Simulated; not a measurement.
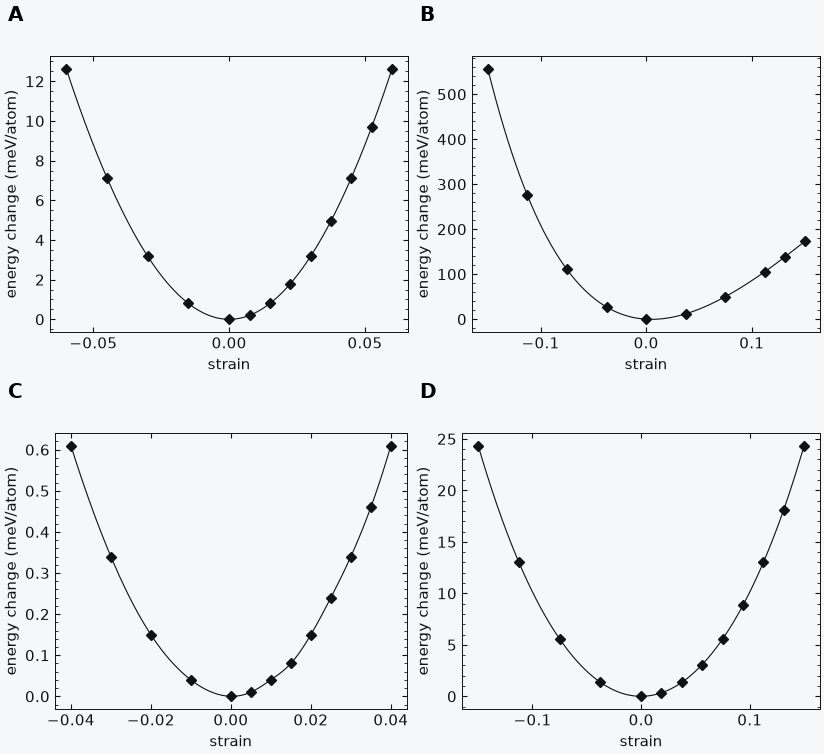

Each panel shows the energy change against strain for one of these solids: AgCl, Fm-3m (No. 225), 21.3 Å³/atom, strain pattern [0, 0, 0, 1, 0, 0]; Hf, Im-3m (No. 229), 23.5 Å³/atom, strain pattern [0, 0, 0, 1, 0, 0]; ScF₃, Pm-3m (No. 221), 16.1 Å³/atom, strain pattern [0, 0, 1, 0, 0, 0]; TlF, P4/nmm (No. 129), 21.9 Å³/atom, strain pattern [0, 0, 0, 0, 0, 1].

Computed with an electronic-structure code: homogeneous strain of a crystal along one Voigt pattern with engineering shear, fractional coordinates fixed, by plane-wave density functional theory with PAW datasets, free energies less that of the undisturbed cell, pressure positive in compression; scalar-relativistic. Level: r2SCAN, no spin polarisation.

Q: Which panel belongs to which solid?

A: A is Hf (energy change from 0.00 meV/atom to 12.64 meV/atom); B is ScF₃ (energy change from 0 meV/atom to 557 meV/atom); C is AgCl (energy change from 0.00 meV/atom to 0.61 meV/atom); D is TlF (energy change from 0.00 meV/atom to 24.34 meV/atom).

For AgCl, limits of the calculation: reference crystal is not relaxed.

For Hf, limits of the calculation: reference crystal is not relaxed.

For ScF₃, limits of the calculation: reference crystal is not relaxed.

For TlF, limits of the calculation: reference crystal is not relaxed.

Run times: 37 of the runs behind this (r2SCAN single point) took 4.2 to 67 s of wall time each (median 13 s), on one thread of Arm Neoverse N1 or Arm Neoverse V1. Launch command: `dft run input.yaml --threads 1 --pin off --max-ram 2560MiB --backend cpu --events-out ev --progress --plain --runs-dir out`. The hosts were shared, and the program was a development build.
